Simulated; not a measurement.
```yaml
crystal:
  lattice:
    - [0.00000, 4.27600, 4.27600]
    - [4.27600, 0.00000, 4.27600]
    - [4.27600, 4.27600, 0.00000]
  atoms:
    - { symbol: Mg, position: [0.95289, 0.00541, 0.00542] }
    - { symbol: O, position: [0.26366, 0.26015, 0.26016] }
    - { symbol: Mg, position: [0.95280, 0.00539, 0.53647] }
    - { symbol: O, position: [0.26360, 0.26013, 0.71613] }
    - { symbol: Mg, position: [0.95277, 0.53649, 0.00540] }
    - { symbol: O, position: [0.26358, 0.71614, 0.26014] }
    - { symbol: Mg, position: [0.99768, 0.50078, 0.50079] }
    - { symbol: O, position: [0.20051, 0.76651, 0.76652] }
    - { symbol: Mg, position: [0.43303, 0.02235, 0.02234] }
    - { symbol: O, position: [0.94234, 0.18596, 0.18594] }
    - { symbol: Mg, position: [0.46149, 0.96289, 0.53782] }
    - { symbol: O, position: [0.72685, 0.26616, 0.75352] }
    - { symbol: Mg, position: [0.46149, 0.53781, 0.96290] }
    - { symbol: O, position: [0.72685, 0.75352, 0.26617] }
    - { symbol: Mg, position: [0.46139, 0.53784, 0.53784] }
    - { symbol: O, position: [0.72683, 0.75353, 0.75354] }
    - { symbol: Fe, position: [0.59142, 0.30286, 0.30288] }
```

The SCF solution may not be the lowest one; PAW files of the earlier set (soft_1); spin-polarised.

The calculation used an electronic-structure code, DFT PBE-D3(BJ), scalar-relativistic, plane waves, PAW.

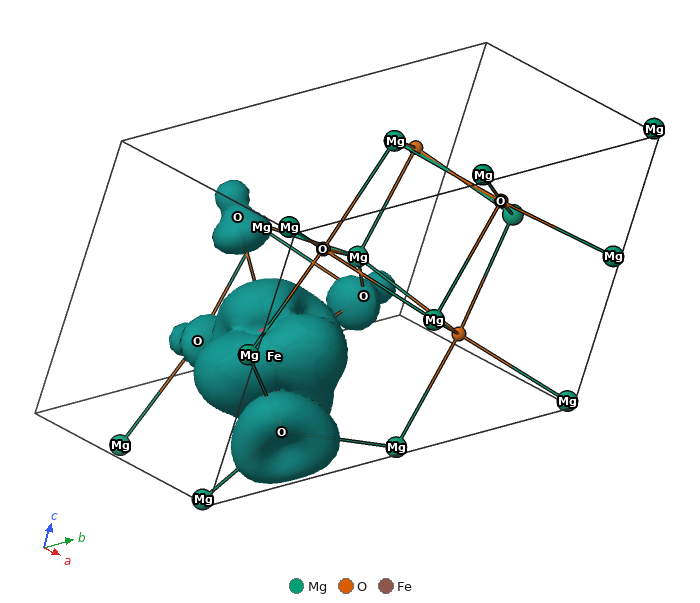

Mg₈FeO₈ (cell with a defect). Isosurfaces of the magnetisation density (up minus down) at +0.02 (teal) and −0.02 e/Å³ (pink), seen slightly off an axis. Sticks mark near contacts.

The density is the valence pseudo-density of a PAW calculation; it isn't the true density close to the nuclei.

Q: Which atoms carry the moments, and with what signs?

A: The largest spin moments sit on Fe: +1.5 μB in one cell of 17 atoms, with smaller moments on other sites: O (up to +0.09 μB): a single local moment. The cell of the calculation (17 atoms) carries 2.0 μB of net spin moment.

The PBE-D3(BJ) relaxation behind this (17 atoms in its input) took 2.2 min on 4 threads of Arm Neoverse V2, with a peak memory of 0.89 GiB. Command: `dft run input.yaml --threads 4 --pin off --max-ram 10240MiB --backend cpu --events-out ev --progress --plain --runs-dir out`. The host was shared, so the time is rough. The program was a development build.
